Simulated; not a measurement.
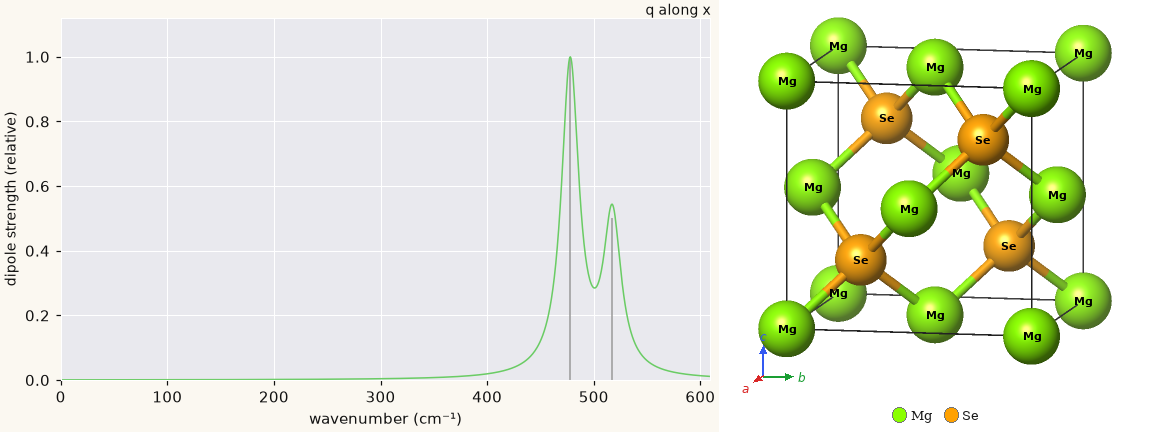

Plotted: polar optical modes, transverse and longitudinal, approaching the zone centre along x for MgSe, space group F-43m (No. 216). Lines are broadened by Lorentzians of 20 cm⁻¹ full width; the spectrum is scaled to its strongest line. The conventional cell is drawn beside the plot.

Structure:
```yaml
crystal:
  lattice:
    - [0.00000, 2.58098, 2.58098]
    - [2.58098, 0.00000, 2.58098]
    - [2.58098, 2.58098, 0.00000]
  atoms:
    - { symbol: Mg, position: [0.00000, 0.00000, 0.00000] }
    - { symbol: Se, position: [0.25000, 0.25000, 0.25000] }
```

Calculation: optical phonons of an insulator on the approach to the zone centre along x, y and z with the field of polar modes, imaginary frequencies are negative; plane waves with PAW datasets. Level: PBE, no spin polarisation.

| setting | value |
| --- | --- |
| wave cutoff | 420 eV |
| k mesh | 8×8×8 |
| occupations | fixed |
| pressure | 50 GPa |

Question: Which of the stronger lines are transverse and which longitudinal?

Answer: The transverse (TO, twofold) lines lie at 477.9 and the longitudinal (LO) ones at 517.4 cm⁻¹, the same along x, y and z by the cubic symmetry.

The PBE phonon run behind this took 1.7 min of wall time on one thread of Arm Neoverse N1, with a peak memory of 0.59 GiB. The command was `dft run input.yaml --threads 1 --pin off --max-ram 1228MiB --backend cpu --events-out ev --progress --plain --runs-dir out`. The host was shared with other jobs. The program was a development build.
